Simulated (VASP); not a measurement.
## Born-charge calculation of CaTiO3 (part 1 of 2)

- system: CaTiO3 (Pm-3m, 5 atoms in the cell)
- method: Kohn-Sham DFT of a periodic cell, LDA, VASP PAW LDA potentials, recommended, no spin polarisation (VASP 6.6.1)

The structure derives from a Materials Project entry.

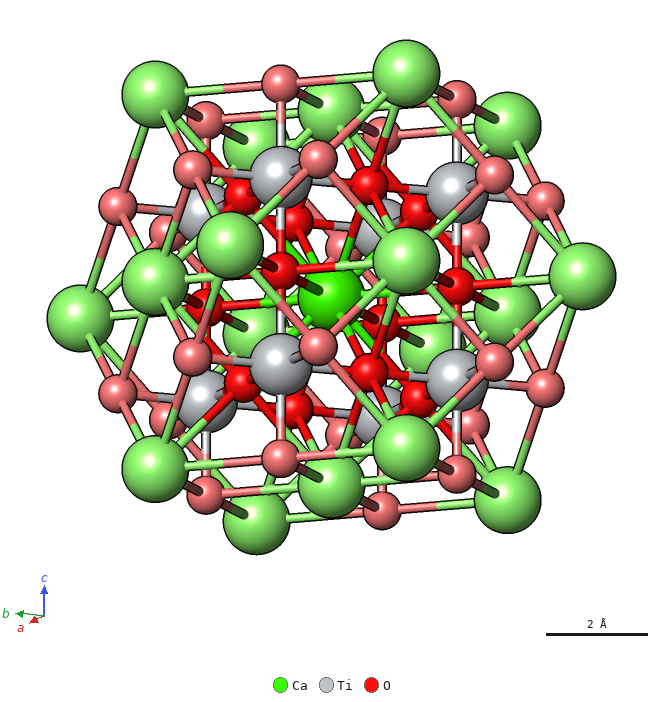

**Figure 1.** The structure as given in the input (ball-and-stick view of the cell of the calculation, seen at an oblique angle; neighbours outside the cell are drawn fainter).

### Summary

```tsv
quantity	value
outcome	converged
space group (tolerance 0.01 Å)	Pm-3m (221)
electrons treated	40
Fermi energy of the self-consistent step	4.760 eV
gap on the k-point mesh	1.86 eV
ε∞ (xx, yy, zz)	6.30, 6.30, 6.30
hardware	1 thread of Intel Xeon (Sapphire Rapids), 256 GiB of memory available, shared host
wall time	11 min
peak memory	0.38 GiB
```

### INCAR
```
ALGO = Normal
EDIFF = 1E-8
ENCUT = 350
IBRION = 8
ISIF = 2
ISMEAR = 0
LASPH = T
LCHARG = F
LEPSILON = T
LREAL = F
LWAVE = F
NELM = 60
NSW = 1
PREC = Accurate
SIGMA = 0.02
```

### KPOINTS
```
k-points
0
Gamma
  8 8 8
```

### POSCAR
```
CaTiO3
1.0
    3.8079600000      0.0000000000      0.0000000000
    0.0000000000      3.8079600000      0.0000000000
    0.0000000000      0.0000000000      3.8079600000
Ca Ti O
1 1 3
Direct
    0.5000000000      0.5000000000      0.5000000000
    0.0000000000      0.0000000000      0.0000000000
    0.0000000000      0.5000000000      0.0000000000
    0.0000000000      0.0000000000      0.5000000000
    0.5000000000      0.0000000000      0.0000000000
```

Launched with:
```bash
cat potpaw_LDA.64/Ca_sv/POTCAR potpaw_LDA.64/Ti_sv/POTCAR potpaw_LDA.64/O/POTCAR > POTCAR
mpirun -np 1 vasp_std > vasp.out
```

### OSZICAR
```
N       E                     dE             d eps       ncg     rms          rms(c)
DAV:   1     0.394366019283E+03    0.39437E+03   -0.17206E+04  1680   0.141E+03
DAV:   2    -0.200680444001E+02   -0.41443E+03   -0.40901E+03  2112   0.451E+02
DAV:   3    -0.520215359269E+02   -0.31953E+02   -0.31929E+02  2256   0.134E+02
DAV:   4    -0.532560868606E+02   -0.12346E+01   -0.12340E+01  2576   0.232E+01
DAV:   5    -0.532735100375E+02   -0.17423E-01   -0.17421E-01  2400   0.253E+00    0.253E+01
DAV:   6    -0.442064942006E+02    0.90670E+01   -0.58872E+01  2328   0.757E+01    0.869E+00
DAV:   7    -0.443207486535E+02   -0.11425E+00   -0.78369E+00  1968   0.210E+01    0.673E+00
DAV:   8    -0.442586257700E+02    0.62123E-01   -0.10162E+00  2216   0.103E+01    0.173E+00
DAV:   9    -0.442344063696E+02    0.24219E-01   -0.21395E-01  2200   0.452E+00    0.740E-01
DAV:  10    -0.442327040306E+02    0.17023E-02   -0.59856E-02  2584   0.204E+00    0.260E-01
[... 399 further cycles ...]
RMM:  15    -0.371273438307E+00    0.12721E-06   -0.45140E-07  8369   0.260E-04    0.148E-05
RMM:  16    -0.371273572081E+00   -0.13377E-06   -0.70049E-07  8205   0.176E-04    0.996E-06
RMM:  17    -0.371273682839E+00   -0.11076E-06   -0.16853E-07  8501   0.125E-04    0.740E-06
RMM:  18    -0.371273622623E+00    0.60216E-07   -0.21968E-07  8136   0.909E-05    0.529E-06
RMM:  19    -0.371273641451E+00   -0.18828E-07    0.27309E-09  8610   0.677E-05    0.376E-06
RMM:  20    -0.371273659585E+00   -0.18134E-07   -0.13045E-07  8040   0.522E-05    0.407E-06
RMM:  21    -0.371273683227E+00   -0.23642E-07    0.43281E-08  7894   0.440E-05    0.263E-06
RMM:  22    -0.371273756600E+00   -0.73373E-07   -0.22032E-08  7516   0.399E-05    0.378E-06
RMM:  23    -0.371273732177E+00    0.24423E-07    0.11009E-07  7170   0.346E-05    0.143E-06
RMM:  24    -0.371273731776E+00    0.40164E-09   -0.39019E-08  6397   0.312E-05    0.167E-06
 Linear response finished
```

### Parts of OUTCAR
```
EDIFF = 1E-8
   ENCUT = 350
   IBRION = 8
   ISIF = 2
   ISMEAR = 0
   LASPH = T
   LEPSILON = T
   LREAL = F
   NELM = 60
   NSW = 1
   PREC = Accurate

 ion  position               nearest neighbor table
   1  0.500  0.500  0.500-
   2  0.000  0.000  0.000-   3 1.90   4 1.90   5 1.90   4 1.90   3 1.90   5 1.90
   3  0.000  0.500  0.000-   2 1.90   2 1.90
   4  0.000  0.000  0.500-   2 1.90   2 1.90
   5  0.500  0.000  0.000-   2 1.90   2 1.90

  LATTYP: Found a simple cubic cell.
 ALAT       =     3.8079600000

  Lattice vectors:

 A1 = (   3.8079600000,   0.0000000000,   0.0000000000)
 A2 = (   0.0000000000,   3.8079600000,   0.0000000000)
 A3 = (   0.0000000000,   0.0000000000,   3.8079600000)

Analysis of symmetry for initial positions (statically):
=====================================================================
 Subroutine PRICEL returns:
 Original cell was already a primitive cell.

 Routine SETGRP: Setting up the symmetry group for a
 simple cubic supercell.

 Subroutine GETGRP returns: Found 48 space group operations
 (whereof 48 operations were pure point group operations)
 out of a pool of 48 trial point group operations.

The static configuration has the point symmetry O_h .

Analysis of symmetry for dynamics (positions and initial velocities):
=====================================================================
 Subroutine PRICEL returns:
 Original cell was already a primitive cell.

 Routine SETGRP: Setting up the symmetry group for a
 simple cubic supercell.

 Subroutine GETGRP returns: Found 48 space group operations
 (whereof 48 operations were pure point group operations)
 out of a pool of 48 trial point group operations.

The dynamic configuration has the point symmetry O_h .

 Subroutine INISYM returns: Found 48 space group operations
 (whereof 48 operations are pure point group operations),
 and found     1 'primitive' translations

----------------------------------------------------------------------------------------

                                     Primitive cell

  volume of cell :      55.2176

  direct lattice vectors                    reciprocal lattice vectors
     3.807960000  0.000000000  0.000000000     0.262607801  0.000000000  0.000000000
     0.000000000  3.807960000  0.000000000     0.000000000  0.262607801  0.000000000
     0.000000000  0.000000000  3.807960000     0.000000000  0.000000000  0.262607801

  length of vectors
     3.807960000  3.807960000  3.807960000     0.262607801  0.262607801  0.262607801

  position of ions in fractional coordinates (direct lattice)
     0.500000000  0.500000000  0.500000000
     0.000000000  0.000000000  0.000000000
     0.000000000  0.500000000  0.000000000
     0.000000000  0.000000000  0.500000000
     0.500000000  0.000000000  0.000000000

  ion indices of the primitive-cell ions
   primitive index   ion index
                 1           1
                 2           2
                 3           3
                 4           4
                 5           5

----------------------------------------------------------------------------------------

 KPOINTS: k-points

Automatic generation of k-mesh.
 Grid dimensions read from file:
 generate k-points for:    8    8    8

 Generating k-lattice:

  Cartesian coordinates                     Fractional coordinates (reciprocal lattice)
     0.032825975  0.000000000  0.000000000     0.125000000  0.000000000  0.000000000
     0.000000000  0.032825975  0.000000000     0.000000000  0.125000000  0.000000000
     0.000000000  0.000000000  0.032825975     0.000000000  0.000000000  0.125000000

  Length of vectors
     0.032825975  0.032825975  0.032825975

  Shift w.r.t. Gamma in fractional coordinates (k-lattice)
     0.000000000  0.000000000  0.000000000

 Subroutine IBZKPT returns following result:
 ===========================================

 Found     35 irreducible k-points:

 Following reciprocal coordinates:
            Coordinates               Weight
  0.000000  0.000000  0.000000      1.000000
  0.125000  0.000000  0.000000      6.000000
  0.250000  0.000000  0.000000      6.000000
  0.375000  0.000000  0.000000      6.000000
  0.500000  0.000000  0.000000      3.000000
  0.125000  0.125000  0.000000     12.000000
  0.250000  0.125000  0.000000     24.000000
  0.375000  0.125000  0.000000     24.000000
  0.500000  0.125000  0.000000     12.000000
  0.250000  0.250000  0.000000     12.000000
  0.375000  0.250000  0.000000     24.000000
  0.500000  0.250000  0.000000     12.000000
  0.375000  0.375000  0.000000     12.000000
  0.500000  0.375000  0.000000     12.000000
  0.500000  0.500000  0.000000      3.000000
  0.125000  0.125000  0.125000      8.000000
  0.250000  0.125000  0.125000     24.000000
  0.375000  0.125000  0.125000     24.000000
  0.500000  0.125000  0.125000     12.000000
  0.250000  0.250000  0.125000     24.000000
  0.375000  0.250000  0.125000     48.000000
  0.500000  0.250000  0.125000     24.000000
  0.375000  0.375000  0.125000     24.000000
  0.500000  0.375000  0.125000     24.000000
 [... further k-points ...]
   k-points           NKPTS =     35   k-points in BZ     NKDIM =     35   number of bands    NBANDS=     24
   number of dos      NEDOS =    301   number of ions     NIONS =      5
   total plane-waves  NPLWV =  13824
   dimension x,y,z NGX =    24 NGY =   24 NGZ =   24
   dimension x,y,z NGXF=    48 NGYF=   48 NGZF=   48
   ions per type =               1   1   3
   NGX,Y,Z   is equivalent  to a cutoff of  10.48, 10.48, 10.48 a.u.
   NGXF,Y,Z  is equivalent  to a cutoff of  20.96, 20.96, 20.96 a.u.
 SYSTEM =  unknown system
   PREC   = accura    normal or accurate (medium, high low for compatibility)
   ISTART =      0    job   : 0-new  1-cont  2-samecut
   ICHARG =      2    charge: 1-file 2-atom 10-const
   ISPIN  =      1    spin polarized calculation?
   LNONCOLLINEAR =      F non collinear calculations
   LSORBIT =      F    spin-orbit coupling
   LASPH  =      T    aspherical Exc in radial PAW
   ENCUT  =  350.0 eV  25.72 Ry    5.07 a.u.   5.81  5.81  5.81*2*pi/ulx,y,z
   NELM   =     60;   NELMIN=  2; NELMDL= -5     # of ELM steps
   EDIFF  = 0.1E-07   stopping-criterion for ELM
   LREAL  =      F    real-space projection
   EDIFFG = 0.1E-06   stopping-criterion for IOM
   NSW    =      1    number of steps for IOM
   IBRION =      8    ionic relax: 0-MD 1-quasi-New 2-CG
   NFREE  =      0    steps in history (QN), initial steepest desc. (CG)
   ISIF   =      2    stress and relaxation
   ISYM   =      2    0-nonsym 1-usesym 2-fastsym
   POTIM  = 0.5000    time-step for ionic-motion
   TEBEG  =    0.0;   TEEND  =   0.0 temperature during run
   PSTRESS=    0.0 pullay stress
   NELECT =      40.0000    total number of electrons
   NUPDOWN=      -1.0000    fix difference up-down
   EMIN   =  10.00;   EMAX   =-10.00  energy-range for DOS
   EFERMI =   0.00;   METHOD = LEGACY
   ISMEAR =     0;   SIGMA  =   0.02  broadening in eV -4-tet -1-fermi 0-gaus
   EFERMI_NEDOS =   21; number of points for ismear=-14 and -15
   IALGO  =     38    algorithm
   IMIX   =      4    mixing-type and parameters
     AMIX     =   0.40;   BMIX     =  1.00
     AMIX_MAG =   1.60;   BMIX_MAG =  1.00
  volume/ion in A,a.u.               =      11.04        74.53
  Fermi-wavevector in a.u.,A,eV,Ry     =   1.470288  2.778442 29.412356  2.161747
  Thomas-Fermi vector in A             =   2.585563
   LORBIT       =      0    0 simple, 1 ext, 2 COOP (PROOUT), +10 PAW based schemes
   GGA     = CA    functional components
   LHFCALC =     F    Hartree Fock is set to
   AEXX    =    0.0000 exact exchange contribution
   IVDW    =     0    specifies the selected vdW correction
   LEPSILON=     T    determine dielectric tensor
   LRPA    =     F    only Hartree local field effects (RPA)
 non-spin polarized calculation
 Gauss-broadening in eV      SIGMA  =   0.02
  energy-cutoff  :      350.00
  volume of cell :       55.22
 maximum number of plane-waves:       840
 NGX is ok and might be reduce to    24
   NGX = 11   NGY = 11   NGZ = 11

--------------------------------------- Ionic step        1  -------------------------------------------

 number of electron      40.0000044 magnetization

 E-fermi :   4.7601     XC(G=0): -11.9322     alpha+bet :-14.4461

 val. band max:        4.4951703345   @ k =   0.5000   0.5000   0.5000
 cond. band min:       6.3528862425   @ k =   0.0000   0.0000   0.0000
 fundamental gap:      1.8577159080
 Fermi energy:         4.7601436796

 k-point     1 :       0.0000    0.0000    0.0000
  band No.  band energies     occupation
      1     -50.9863      2.00000
      2     -34.0793      2.00000
      3     -27.7097      2.00000
      4     -27.7097      2.00000
      5     -27.7097      2.00000
      6     -15.3485      2.00000
      7     -15.3485      2.00000
      8     -15.3485      2.00000
      9     -13.0346      2.00000
     10     -11.8850      2.00000
     11     -11.8850      2.00000
     12       1.2908      2.00000
     13       1.2908      2.00000
     14       1.2908      2.00000
     15       3.2086      2.00000
     16       3.2086      2.00000
     17       3.2086      2.00000
     18       4.0903      2.00000
     19       4.0903      2.00000
     20       4.0903      2.00000
     21       6.3529      0.00000
     22       6.3529      0.00000
     23       6.3529      0.00000
     24       9.0103      0.00000

 k-point     2 :       0.1250    0.0000    0.0000
  band No.  band energies     occupation
      1     -50.9861      2.00000
      2     -34.0782      2.00000
      3     -27.7248      2.00000
      4     -27.7091      2.00000
      5     -27.7091      2.00000
      6     -15.4061      2.00000
      7     -15.3464      2.00000
      8     -15.3464      2.00000
      9     -12.9161      2.00000
     10     -11.8802      2.00000
     11     -11.8240      2.00000
     12       1.1003      2.00000
     13       1.2856      2.00000
     14       1.2856      2.00000
     15       2.9669      2.00000
     16       2.9669      2.00000
     17       3.0483      2.00000
     18       3.5451      2.00000
     19       3.9919      2.00000
     20       3.9919      2.00000
     21       6.3836      0.00000
     22       6.7619      0.00000
     23       6.7619      0.00000
     24       9.1856      0.00000

 k-point     3 :       0.2500    0.0000    0.0000
  band No.  band energies     occupation
      1     -50.9855      2.00000
      2     -34.0753      2.00000
      3     -27.7610      2.00000
      4     -27.7074      2.00000
      5     -27.7074      2.00000
      6     -15.5339      2.00000
      7     -15.3413      2.00000
      8     -15.3413      2.00000
      9     -12.6377      2.00000
     10     -11.8614      2.00000
     11     -11.6695      2.00000
     12       0.6165      2.00000
     13       1.3109      2.00000
     14       1.3109      2.00000
     15       2.4559      2.00000
     16       2.4559      2.00000
     17       2.5284      2.00000
     18       2.7203      2.00000
     19       3.8599      2.00000
     20       3.8599      2.00000
     21       6.4609      0.00000
     22       7.5809      0.00000
     23       7.5809      0.00000
     24       9.3239      0.00000

 k-point     4 :       0.3750    0.0000    0.0000
  band No.  band energies     occupation
      1     -50.9847      2.00000
      2     -34.0724      2.00000
      3     -27.7968      2.00000
      4     -27.7058      2.00000
      5     -27.7058      2.00000
      6     -15.6492      2.00000
      7     -15.3362      2.00000
      8     -15.3362      2.00000
      9     -12.3665      2.00000
     10     -11.8428      2.00000
     11     -11.5042      2.00000
     12       0.0748      2.00000
     13       1.3886      2.00000
     14       1.3886      2.00000
     15       1.8018      2.00000
     16       1.9709      2.00000
     17       1.9709      2.00000
     18       2.4347      2.00000
     19       3.7818      2.00000
     20       3.7818      2.00000
     21       6.5425      0.00000
     22       8.3055      0.00000
     23       8.3055      0.00000
     24       9.3500      0.00000

 k-point     5 :       0.5000    0.0000    0.0000
  band No.  band energies     occupation
      1     -50.9844      2.00000
      2     -34.0712      2.00000
      3     -27.8115      2.00000
      4     -27.7052      2.00000
      5     -27.7052      2.00000
      6     -15.6939      2.00000
      7     -15.3341      2.00000
      8     -15.3341      2.00000
      9     -12.2537      2.00000
     10     -11.8378      2.00000
     11     -11.4307      2.00000
     12      -0.1720      2.00000
     13       1.5107      2.00000
     14       1.5107      2.00000
     15       1.5691      2.00000
     16       1.6931      2.00000
     17       1.6931      2.00000
     18       2.3122      2.00000
     19       3.7569      2.00000
     20       3.7569      2.00000
     21       6.5777      0.00000
     22       8.5943      0.00000
     23       8.5943      0.00000
     24       9.3554      0.00000

 [... the levels of 18 k-points are left out ...]

 k-point    24 :       0.5000    0.3750    0.1250
  band No.  band energies     occupation
      1     -50.9821      2.00000
      2     -34.0619      2.00000
      3     -27.8092      2.00000
      4     -27.7938      2.00000
      5     -27.7168      2.00000
      6     -15.5390      2.00000
      7     -15.4907      2.00000
      8     -15.3394      2.00000
      9     -12.1035      2.00000
     10     -11.3524      2.00000
     11     -11.2513      2.00000
     12      -0.5196      2.00000
     13      -0.1955      2.00000
     14       0.1610      2.00000
     15       0.9098      2.00000
     16       1.0020      2.00000
     17       2.2659      2.00000
     18       2.9115      2.00000
     19       3.0083      2.00000
     20       4.2556      2.00000
     21       8.4110      0.00000
     22       8.6560      0.00000
     23       8.8885      0.00000
     24      10.7197      0.00000

 [... further k-points ...]

  FORCE on cell =-STRESS in cart. coord.  units (eV):
  Direction    XX          YY          ZZ          XY          YZ          ZX
  --------------------------------------------------------------------------------------
  -------------------------------------------------------------------------------------
  Total       -5.4951794     -5.4951794     -5.4951794     -0.0000000      0.0000000     -0.0000000
  in kB     -159.4466240   -159.4466240   -159.4466240     -0.0000000      0.0000000     -0.0000000
  external PRESSURE =    -159.4466240 kB  Pullay stress =       0.0000000 kB

 VOLUME and BASIS-vectors are now :
 -----------------------------------------------------------------------------
  energy-cutoff  :      350.00
  volume of cell :       55.22
      direct lattice vectors                 reciprocal lattice vectors
     3.807960000  0.000000000  0.000000000     0.262607801  0.000000000  0.000000000
     0.000000000  3.807960000  0.000000000     0.000000000  0.262607801  0.000000000
     0.000000000  0.000000000  3.807960000     0.000000000  0.000000000  0.262607801
```
